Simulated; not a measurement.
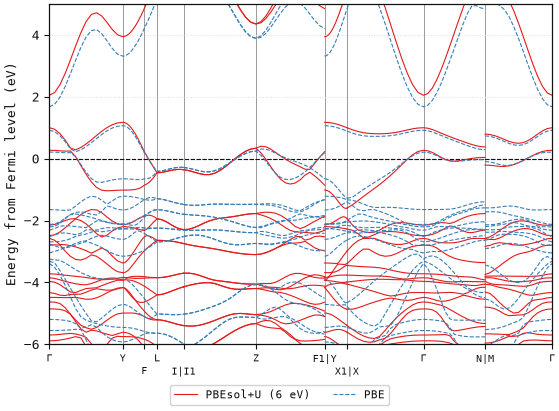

Band structures of CuO, space group Cc (No. 9), 4 atoms in the primitive cell (a = 2.90 Å, b = 2.90 Å, c = 5.13 Å, α = 97.78°, β = 97.78°, γ = 72.32°), by two methods on the same cell. Each is counted from its own Fermi level.

How do the methods compare?

Answer. Both give a metal. Levels within 1 eV of the Fermi level in either run differ by 0.10 eV on average and by 0.40 eV at most (between Y and X1). Filled levels 1 to 5 eV under it lie 1.08 eV higher on average in PBE than in PBEsol+U (6 eV).

Settings. PBEsol+U (6 eV): Cu d U = 6 eV, built-in PAW, no spin polarisation, no spin-orbit coupling, 10×10×5 k mesh, 420 eV cutoff, Fermi-Dirac smearing of 0.05 eV. PBE: JTH PAW, no spin polarisation, no spin-orbit coupling, 10×10×5 k mesh, 1380 eV cutoff, Fermi-Dirac smearing of 0.05 eV.

In reduced coordinates of the cell that was run, Y is (−0.5, −0.5, 0), F is (−0.525, −0.525, 0.326), L is (−0.5, −0.5, 0.5), I is (−0.634, −0.366, 0.5), I1 is (−0.366, 0.366, 0.5), Z is (0, 0, 0.5), F1 is (−0.475, −0.475, 0.674), X1 is (−0.613, −0.387, 0), X is (−0.387, 0.387, 0), N is (−0.5, 0, 0) and M is (−0.5, 0, 0.5). The cell is at 0 GPa in PBEsol+U (6 eV) and 6 GPa in PBE. The run has no spin polarisation, though such a crystal can be magnetic. PBEsol+U (6 eV): the PAW data sets were made with another functional. PBE: semilocal functionals often make such compounds metallic where correlation or magnetic order opens a gap, which also shifts bond lengths.

Wall time of the runs with 4 atoms in the input: PBEsol+U band structure, 18 s on 2 threads of Intel Xeon Platinum 8259CL (Skylake/Cascade Lake); PBE band structure, 41 s on 2 threads of Intel Xeon 6975P-C (Granite Rapids). Launch command: `dft run input.yaml --threads 2 --pin off --max-ram 5632MiB --backend cpu --events-out ev --progress --plain --runs-dir out`. This isn't a like-for-like benchmark. The hosts were shared with other jobs. The program was a development build.
